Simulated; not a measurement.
# Single-point calculation, with input and output: VO2 (part 2 of 3)

Continued. System: VO2 (slab, 24 atoms in the cell). Method: DFT PBEsol, scalar-relativistic, plane waves, PAW, spin-polarised; cutoff 420 eV, 12×6×1 k-mesh, Gaussian smearing of 0.1 eV, collinear spins. The structure derives from an entry of the Crystallography Open Database. It belongs to a series of runs on one base structure; here: (1 1 0) slab cut from the bulk.

Geometry of the input (Å; fractional positions):
```
2.8023  0.0000  0.0000
0.0000  6.4151  0.0000
0.0000  0.0000  27.2024
O  0.0000  0.0000  0.2757
V  0.0000  0.5000  0.3231
V  0.5000  0.0000  0.3231
O  0.5000  0.2989  0.3231
O  0.5000  0.7011  0.3231
O  0.0000  0.0000  0.3705
O  0.0000  0.5000  0.3936
V  0.0000  0.0000  0.4410
V  0.5000  0.5000  0.4410
O  0.5000  0.7989  0.4410
O  0.5000  0.2011  0.4410
O  0.0000  0.5000  0.4885
O  0.0000  0.0000  0.5115
V  0.0000  0.5000  0.5590
V  0.5000  0.0000  0.5590
O  0.5000  0.2989  0.5590
O  0.5000  0.7011  0.5590
O  0.0000  0.0000  0.6064
O  0.0000  0.5000  0.6295
V  0.0000  0.0000  0.6769
V  0.5000  0.5000  0.6769
O  0.5000  0.7989  0.6769
O  0.5000  0.2011  0.6769
O  0.0000  0.5000  0.7243
```

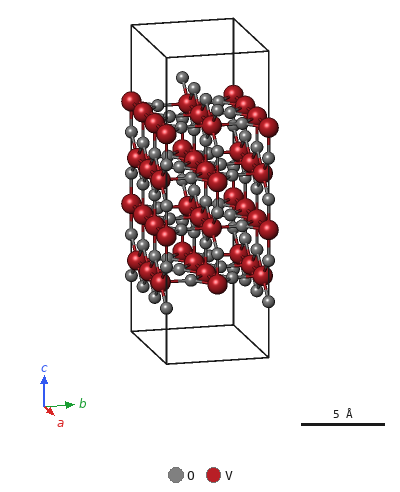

**Figure 1.** The structure (ball-and-stick view of the 3 × 1 repeat of the cell, with the vacuum cut short, seen slightly off an axis). An atom can appear more than once, as a periodic image.

## Output, continued
```
SCF iter   1: F=—  HF=-32107.283139 eV  |F-HF|=—  |Δ(HF+E_count)|=         —  Δρ=8.18e-2 (↑8.18e-2 ↓7.52e-2)  dr2=1.25e2  dr2_m=3.33e-1  M=5.449 μB ∫|m|=5.660 μB  β_m=1.00  ethr=3.10e-3  p=0.000 e·Å  D=4.85e-13 V/Å  ΔV_dip=-0.00 eV  dr2_dipole=1.41e-7  V_vac-E_F(+/−)=7.19/7.19 eV  ⟨swp⟩=6.3  Hψ=31176  notcnv=0
Mixer restart at iter 1: flushing history
efield: sawtooth ramp at fractional position 0.9800 (placed from the atoms, in the widest stretch of the axis that holds none; the zero of the levels goes with the place), width 0.0400; the density the first Hamiltonian is built on has a dipole p = 0.000 e·Å; the dipole correction subtracts the counter field D = 4.85e-13 V/Å, which shifts the + side's vacuum level by -0.00 eV against the − side's; the planar-averaged density in the ramp window peaks in size at 5.5e-7 e/Å³
preconditioner: auto → LDOS  [metal: Δε(μ)=0.003 eV  Ē_g=11.798 eV  σ=0.100 eV  W_gap=0.02  n_scr=94 (ndim 8)  ℏωp=19.6 eV  f_vac=0.489  D(μ)=16.34/eV (n_scr^D=114)]
spin=Collinear: LDOS preconditioning applied to the charge; magnetization (m = ρ↑ − ρ↓) channel mixes plain (no charge-response kernel on spin).
SCF iter   2: F=—  HF=-32082.024014 eV  |F-HF|=—  |Δ(HF+E_count)|=    2.53e1  Δρ=4.71e-2 (↑3.90e-2 ↓4.71e-2)  dr2=4.08e1  dr2_m=2.26e-1  M=6.523 μB ∫|m|=6.845 μB  β_m=0.46  ethr=3.10e-3  p=-0.000 e·Å  D=-8.95e-5 V/Å  ΔV_dip=0.00 eV  dr2_dipole=2.60e-5  V_vac-E_F(+/−)=6.42/6.42 eV  ⟨swp⟩=2.9  Hψ=13512  notcnv=0  defer=736
density mixer auto → msr1: a metal under ldos (density of states about μ 1.88 of a free-electron gas's, 94 screened modes)
SCF iter   3: F=—  HF=-32070.127900 eV  |F-HF|=—  |Δ(HF+E_count)|=    1.19e1  Δρ=1.56e-2 (↑1.56e-2 ↓1.52e-2)  dr2=5.40e-1  dr2_m=7.31e-1  M=7.586 μB ∫|m|=8.401 μB  β_m=0.61  ethr=3.10e-3  p=-0.000 e·Å  D=-2.90e-5 V/Å  ΔV_dip=0.00 eV  dr2_dipole=1.21e-4  V_vac-E_F(+/−)=5.61/5.61 eV  ⟨swp⟩=3.3  Hψ=15205  notcnv=0  defer=783
SCF iter   4: F=—  HF=-32070.347570 eV  |F-HF|=—  |Δ(HF+E_count)|=   2.20e-1  Δρ=8.14e-3 (↑3.10e-3 ↓8.14e-3)  dr2=3.19e-1  dr2_m=9.77e-2  M=7.838 μB ∫|m|=8.882 μB  β_m=0.65  ethr=2.70e-4  p=0.000 e·Å  D=4.09e-6 V/Å  ΔV_dip=-0.00 eV  dr2_dipole=1.63e-6  V_vac-E_F(+/−)=5.54/5.54 eV  ⟨swp⟩=2.4  Hψ=14278  notcnv=0  defer=807
SCF iter   5: F=—  HF=-32070.300968 eV  |F-HF|=—  |Δ(HF+E_count)|=   4.66e-2  Δρ=1.76e-3 (↑1.76e-3 ↓9.10e-4)  dr2=1.37e-2  dr2_m=6.30e-3  M=7.917 μB ∫|m|=9.261 μB  β_m=0.72  ethr=1.59e-4  p=0.000 e·Å  D=3.94e-5 V/Å  ΔV_dip=-0.00 eV  dr2_dipole=8.25e-7  V_vac-E_F(+/−)=5.49/5.49 eV  ⟨swp⟩=2.1  Hψ=10755  notcnv=0  defer=807
SCF iter   6: F=—  HF=-32070.299886 eV  |F-HF|=—  |Δ(HF+E_count)|=   1.08e-3  Δρ=6.31e-4 (↑6.31e-4 ↓5.25e-4)  dr2=8.60e-4  dr2_m=1.26e-3  M=7.927 μB ∫|m|=9.333 μB  β_m=0.83  ethr=6.85e-6  p=-0.000 e·Å  D=-4.42e-6 V/Å  ΔV_dip=0.00 eV  dr2_dipole=1.09e-6  V_vac-E_F(+/−)=5.48/5.48 eV  ⟨swp⟩=2.2  Hψ=11139  notcnv=0  defer=807
SCF iter   7: F=—  HF=-32070.300186 eV  |F-HF|=—  |Δ(HF+E_count)|=   3.00e-4  Δρ=2.54e-4 (↑2.54e-4 ↓2.21e-4)  dr2=6.47e-4  dr2_m=9.08e-5  M=7.932 μB ∫|m|=9.383 μB  β_m=0.79  ethr=4.30e-7  p=0.000 e·Å  D=1.24e-5 V/Å  ΔV_dip=-0.00 eV  dr2_dipole=1.81e-6  V_vac-E_F(+/−)=5.48/5.48 eV  ⟨swp⟩=2.5  Hψ=13341  notcnv=0  defer=807
SCF iter   8: F=—  HF=-32070.300129 eV  |F-HF|=—  |Δ(HF+E_count)|=   5.64e-5  Δρ=9.83e-5 (↑9.83e-5 ↓9.08e-5)  dr2=1.16e-4  dr2_m=1.29e-5  M=7.933 μB ∫|m|=9.399 μB  β_m=0.73  ethr=3.23e-7  p=-0.000 e·Å  D=-8.19e-6 V/Å  ΔV_dip=0.00 eV  dr2_dipole=9.63e-8  V_vac-E_F(+/−)=5.48/5.48 eV  ⟨swp⟩=2.0  Hψ=10887  notcnv=0  defer=807
SCF iter   9: F=—  HF=-32070.300126 eV  |F-HF|=—  |Δ(HF+E_count)|=   3.46e-6  Δρ=4.37e-5 (↑4.37e-5 ↓3.63e-5)  dr2=8.76e-6  dr2_m=5.90e-6  M=7.933 μB ∫|m|=9.402 μB  β_m=0.79  ethr=5.80e-8  p=0.000 e·Å  D=5.40e-7 V/Å  ΔV_dip=-0.00 eV  dr2_dipole=2.83e-8  V_vac-E_F(+/−)=5.48/5.48 eV  ⟨swp⟩=2.4  Hψ=11075  notcnv=0  defer=807
SCF iter  10: F=—  HF=-32070.300129 eV  |F-HF|=—  |Δ(HF+E_count)|=   3.19e-6  Δρ=1.87e-5 (↑1.87e-5 ↓1.57e-5)  dr2=8.89e-7  dr2_m=1.16e-6  M=7.933 μB ∫|m|=9.404 μB  β_m=0.84  ethr=4.38e-9  p=-0.000 e·Å  D=-5.55e-7 V/Å  ΔV_dip=0.00 eV  dr2_dipole=7.41e-9  V_vac-E_F(+/−)=5.48/5.48 eV  ⟨swp⟩=2.2  Hψ=10937  notcnv=0  defer=807
SCF iter  11: F=—  HF=-32070.300130 eV  |F-HF|=—  |Δ(HF+E_count)|=   9.35e-7  Δρ=6.13e-6 (↑6.13e-6 ↓5.24e-6)  dr2=2.36e-7  dr2_m=9.92e-8  M=7.933 μB ∫|m|=9.406 μB  β_m=0.87  ethr=4.44e-10  p=0.000 e·Å  D=9.39e-8 V/Å  ΔV_dip=-0.00 eV  dr2_dipole=1.67e-8  V_vac-E_F(+/−)=5.48/5.48 eV  ⟨swp⟩=2.8  Hψ=12273  notcnv=0  defer=807
SCF iter  12: F=—  HF=-32070.300130 eV  |F-HF|=—  |Δ(HF+E_count)|=   1.47e-7  Δρ=3.22e-6 (↑3.22e-6 ↓2.44e-6)  dr2=1.13e-7  dr2_m=1.05e-8  M=7.933 μB ∫|m|=9.406 μB  β_m=0.83  ethr=1.18e-10  p=-0.000 e·Å  D=-5.17e-7 V/Å  ΔV_dip=0.00 eV  dr2_dipole=2.25e-9  V_vac-E_F(+/−)=5.48/5.48 eV  ⟨swp⟩=2.8  Hψ=12374  notcnv=0  defer=807
SCF iter  13: F=-32070.300130 eV  HF=-32070.300130 eV  |F-HF|=1.66e-8  |Δ(HF+E_count)|=   2.74e-8  Δρ=1.34e-6 (↑1.34e-6 ↓6.46e-7)  dr2=1.89e-8  dr2_m=2.23e-9  M=7.933 μB ∫|m|=9.406 μB  ethr=5.00e-11  p=0.000 e·Å  D=7.81e-8 V/Å  ΔV_dip=-0.00 eV  dr2_dipole=6.03e-11  V_vac-E_F(+/−)=5.48/5.48 eV  ⟨swp⟩=17.1  Hψ=55943  notcnv=0
SCF 1 converged in 13 iterations: F = -32070.300130 eV  dr2 = 1.89e-8
  greatest PAW one-centre occupation: 1.000 electrons in one spin orbital (limit 2), on the V atom at site 20 (counted from 0), in its partial waves of l = 0
WARN: The output density's exchange-correlation potential varies sharply where the density is thin. Do not read a vacuum level from v_tot or v_xc, or from such a field of the output density. On a cell that repeats whose density bears no net charge and no dipole along the vacuum's axis use v_es (v_loc + v_h of the components); under efield.dipole_correction with no amplitude use v_es + v_field, which holds any external_charges[].barrier, or the levels of the report's work_function block, which leave it out; under a non-zero efield.amplitude the vacuum is tilted and has no level; on a cell that repeats and bears such a dipole with no correction it is tilted too, and efield.dipole_correction with no amplitude gives each side of its ramp a level where efield: is served; in a cell that repeats whose density bears a net charge (total_charge, or a fill off its count) it is curved and has none; of a slab under crystal.periodic whose density bears no net charge use v_es, which has a level on each side, short of where the two are joined; of another it falls or rises all the way out and has none; of a slab beside external_charges read slab_vacuum_level instead, which it has where they leave it neutral. The grid or the basis barely resolves most such structure, and the values can differ between equally converged runs; as a rule a tighter scf.convergence.dr2_threshold does not remove it. Where the density itself ripples (under the LDA too) a higher basis.ecutwfc lessens it. The files hold the spikes' plane waves up to the density's cutoff. Files: v_tot_of_output_density and the like, and their columns of v_z.tsv (output.write_potential); v_xc_of_output_density and the like, and their columns of v_comp_z.tsv (output.write_potential_components). Measured: with its Gaussian average of σ = 0.25 Å subtracted twice, the exchange-correlation potential is over 0.1 eV at 8359 of the grid points where the equally averaged density (valence and model cores) is under 1e-3 e/Å³, and 1.41 eV at the most among them, at an averaged density of 7.0e-7 e/Å³. The input density's (outcome.potential() and, of a run that writes arrays, v_tot and v_xc) is over 0.1 eV, so measured, at 1379 points of its own thin density, 1.34 eV at the most. See output.write_potential in the manual, Limitations
SCF converged after 13 iterations
Magnetization: 7.9333 μB (103.9666 up, 96.0334 down)
Absolute magnetization: 9.4078 μB (∫|ρ↑−ρ↓|, with the PAW one-centre terms)
Spin contamination: 0.1370 ħ² per cell (⟨S²⟩ above its minimum at these occupations)
Per-site moments (μB) at R_I (Å): [(-0.046694082611843095, 0.7855901240396792), (1.0556576538343492, 0.7855901242521907), (0.5156688780330437, 0.7855901240396792), (-0.03841144995727741, 0.7855901242521907), (-0.038411449957277924, 0.7855901242521908), (-0.03045863157371681, 0.7855901247996687), (-0.05895688637839253, 0.7855901240396788), (0.7867037064248402, 0.7855901242521907), (0.8430741031634125, 0.7855901240396783), (-0.03695157473085459, 0.7855901242521908), (-0.03695157473085481, 0.7855901242521907), (-0.03273550777960293, 0.7855901240396783), (-0.03273550732980291, 0.7855901240396783), (0.7867005213306609, 0.7855901242521907), (0.8430762953785961, 0.7855901240396783), (-0.03695157882212163, 0.7855901242521907), (-0.03695157882212147, 0.7855901242521908), (-0.05895674302861275, 0.7855901240396788), (-0.030459479972999453, 0.7855901247996693), (1.0556585866529873, 0.7855901242521907), (0.5156676271329437, 0.7855901240396778), (-0.03841116088911165, 0.7855901242521908), (-0.038411160889111666, 0.7855901242521907), (-0.04669365803045529, 0.7855901240396778)]
Free energy (F): -32070.300130 eV
Harris-Foulkes:  -32070.300130 eV  (|F-HF|=1.66e-8)
Internal energy: -32070.239718 eV  (E = F + TS)
E sigma→0 (E₀):  -32070.269924 eV
Entropy (-TS):   -0.060413 eV (-2.517 meV/atom)
Fermi energy:    2.543943 eV
Dipole field:    D = -0.000007 V/Å  (p = -0.000018 e·Å, saw-weighted, corrected)
Work function:   Φ+ = 5.4819 eV   Φ− = 5.4817 eV
Levels:          The Fermi level and band energies are counted from a zero that moves with the ramp; work functions are not
--- Per-component energies (eV) ---
  E_band       = -3474.734017
  E_kinetic    = 5468.858988
  E_local      = -274836.055982  (includes V_loc(G=0)·N_el)
  E_nonlocal   = 388.841083
  E_hartree    = 135210.069782
  E_xc         = -2195.237899
  E_vxc        = -2806.539304  (∫ρ·V_xc dr)
  E_paw        = -11105.175036  (= ΣΔE_a)
  E_vpaw       = -2110.040354  (= ΣTr[D̂ρ^β])
  E_aug_tail   = 0.041110  (compensation charges beyond the density's cutoff)
  E_efield     = 0.000000  (sawtooth field / dipole correction)
  E_vefield    = 0.000000  (∫n·V_field dr)
  E_ewald      = 114996.656196
  E_core_change = 1.762039  (= ΣΔE_core)
  E_smearing   = -0.060413  (= −TS)
  E_closure    = -0.000000  (closes the sum)
  Σ components = -32070.300130   (vs F -32070.300130, Δ=0.00e0)
--- Forces (eV/Å), atoms counted from 1 ---
  atom   1  O      0.00000000     0.00000000     2.70912270
  atom   2  V      0.00000000     0.00000000     2.84511803
  atom   3  V      0.00000000     0.00000000    -3.41423320
  atom   4  O      0.00000000     0.65240068    -0.84403269
  atom   5  O      0.00000000    -0.65240068    -0.84403269
  atom   6  O      0.00000000     0.00000000     0.30985330
  atom   7  O      0.00000000     0.00000000    -0.85515671
  atom   8  V      0.00000000     0.00000000     0.16640275
  atom   9  V      0.00000000     0.00000000     0.01150585
  atom  10  O      0.00000000     0.01238434    -0.02633276
  atom  11  O      0.00000000    -0.01238434    -0.02633276
  atom  12  O      0.00000000     0.00000000     0.02856959
  atom  13  O      0.00000000     0.00000000    -0.02857124
  atom  14  V      0.00000000     0.00000000    -0.16640705
  atom  15  V      0.00000000     0.00000000    -0.01150325
  atom  16  O      0.00000000     0.01238398     0.02632944
  atom  17  O      0.00000000    -0.01238398     0.02632944
  atom  18  O      0.00000000     0.00000000     0.85515685
  atom  19  O      0.00000000     0.00000000    -0.30986123
  atom  20  V      0.00000000     0.00000000    -2.84512036
  atom  21  V      0.00000000     0.00000000     3.41423374
  atom  22  O      0.00000000     0.65240500     0.84404036
  atom  23  O      0.00000000    -0.65240500     0.84404036
  atom  24  O      0.00000000     0.00000000    -2.70911938
  max |Σ_I F_I| component: 9.06e-7 eV/Å
--- Stress (GPa, compression-positive) ---
       -1.743623       0.000000       0.000000
        0.000000       0.271324       0.000000
        0.000000       0.000000      -2.947272
  P = ⅓ Tr σ = -1.4732 GPa (-14.732 kbar)
--- Band table (eV; the first three rows and the last of 56) ---
  k-point 0 ↑: bands = ["-63.3248", "-63.3248", "-63.2777", "-63.2772", "-63.2495", "-63.2490", "-63.2387", "-63.2387", "-37.3054", "-37.3053", "-37.2466", "-37.2389", "-37.2386", "-37.2344", "-37.2254", "-37.2186", "-37.1896", "-37.1837", "-37.1602", "-37.1602", "-37.1535", "-37.1480", "-37.1375", "-37.1358", "-37.1309", "-37.1280", "-37.1257", "-37.1256", "-37.1020", "-37.1002", "-37.0657", "-37.0657", "-17.6380", "-17.4390", "-17.1784", "-16.9679", "-16.7662", "-16.4869", "-16.2049", "-16.1808", "-15.9045", "-15.9005", "-15.8508", "-15.7976", "-15.7502", "-15.6704", "-14.8633", "-14.8584", "-5.4568", "-5.3923", "-5.3226", "-5.2435", "-4.9885", "-4.8461", "-4.4922", "-4.2085", "-4.1547", "-4.0329", "-3.2606", "-3.2005", "-3.1998", "-3.0943", "-3.0688", "-3.0624", "-3.0275", "-2.7394", "-2.7251", "-2.4394", "-2.3813", "-2.3509", "-2.1178", "-2.0915", "-1.9062", "-1.9027", "-1.6592", "-1.5226", "-1.3469", "-1.2856", "-1.0383", "-0.9385", "-0.8392", "-0.7897", "-0.5754", "-0.4540", "-0.2743", "-0.2493", "-0.1651", "-0.1221", "-0.0767", "0.0908", "0.2210", "0.3410", "0.4554", "0.5321", "0.7192", "0.7827", "1.4437", "1.4490", "1.4770", "1.4874", "1.7262", "1.7816", "2.2220", "2.2354", "2.2362", "2.2448", "2.2632", "2.2638", "2.4485", "2.4683", "2.4989", "2.6825", "2.6863", "2.8699", "3.3505", "3.7523", "3.7848", "3.8162", "3.9831", "4.0523", "4.2341", "4.4432", "4.9531", "5.5337", "5.9254", "5.9428", "6.4700", "6.4703"]
  k-point 1 ↑: bands = ["-63.3248", "-63.3248", "-63.2776", "-63.2771", "-63.2495", "-63.2491", "-63.2388", "-63.2388", "-37.3003", "-37.3003", "-37.2461", "-37.2394", "-37.2316", "-37.2275", "-37.2249", "-37.2191", "-37.1892", "-37.1841", "-37.1654", "-37.1654", "-37.1531", "-37.1484", "-37.1381", "-37.1372", "-37.1357", "-37.1351", "-37.1256", "-37.1254", "-37.1021", "-37.1005", "-37.0659", "-37.0659", "-17.5841", "-17.3828", "-17.1214", "-16.9132", "-16.8258", "-16.5518", "-16.2594", "-16.2079", "-15.9226", "-15.9126", "-15.8423", "-15.8195", "-15.7456", "-15.7150", "-14.8584", "-14.8547", "-5.3257", "-5.2487", "-5.1941", "-5.1108", "-4.9888", "-4.8205", "-4.4044", "-4.2260", "-4.1480", "-3.9094", "-3.1731", "-3.1725", "-3.1698", "-3.0664", "-3.0658", "-3.0359", "-3.0299", "-2.7376", "-2.7250", "-2.6400", "-2.4345", "-2.3889", "-2.3627", "-2.2752", "-2.0927", "-1.9456", "-1.7871", "-1.6849", "-1.4389", "-1.0426", "-1.0089", "-0.9529", "-0.8600", "-0.7267", "-0.6478", "-0.5155", "-0.5124", "-0.3791", "-0.2877", "-0.1861", "-0.0535", "0.0170", "0.0857", "0.2936", "0.3793", "0.4523", "0.5430", "0.7263", "1.6131", "1.6255", "1.6999", "1.7083", "1.7845", "1.8763", "2.2222", "2.2274", "2.4128", "2.4159", "2.4255", "2.4309", "2.4689", "2.4964", "2.5404", "2.6836", "2.6908", "2.9085", "3.3669", "3.7393", "3.7923", "3.7965", "3.9325", "4.0176", "4.1658", "4.3829", "5.0812", "5.6307", "6.0077", "6.0200", "6.4682", "6.4702"]
```

Cost: the PBEsol single point behind this (24 atoms in its input) needed 5.1 min of wall time on 2 threads of Intel Xeon Platinum 8259CL (Skylake/Cascade Lake), with a peak memory of 2.8 GiB. Launch command: `dft run input.yaml --threads 2 --pin off --max-ram 5120MiB --backend cpu --events-out ev --progress --plain --runs-dir out`. The host was shared, so the time is rough. The program was a development build.
